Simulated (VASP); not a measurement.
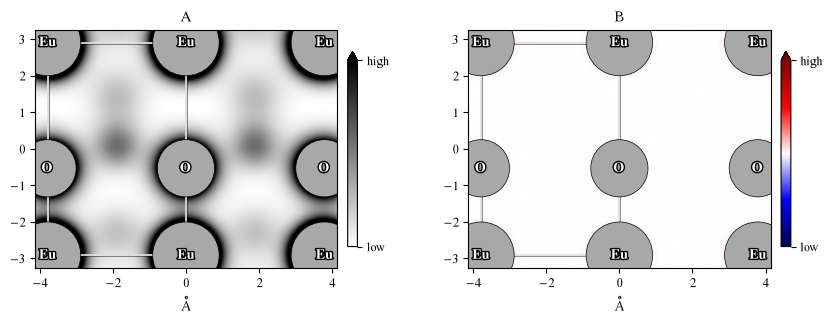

Eu₂O₃: 2 fields on the (010) plane of the conventional cell, with unlabelled colour scales. Grey discs cover the atomic cores.

Space group P-3m1; a structure from a database of computed crystals, not necessarily the ambient phase; spin-polarised.

Computed with VASP 6.6.1, Kohn-Sham DFT of a periodic cell, PBE, VASP PAW PBE potentials, recommended.

> The panels show spin density and valence pseudo-density in some order. Assign them.

Panel A: valence pseudo-density. Panel B: spin density (confined to the magnetic sites and close to zero elsewhere). From the grid: Eu–O (2.38 Å): ρ at the midpoint is about 0.42 e/Å³.

The PBE single point behind this (5 atoms in its input) took 31 min of wall time on one MPI rank of Intel Xeon Platinum 8488C (Sapphire Rapids). The host was shared with other jobs, which can slow a run.
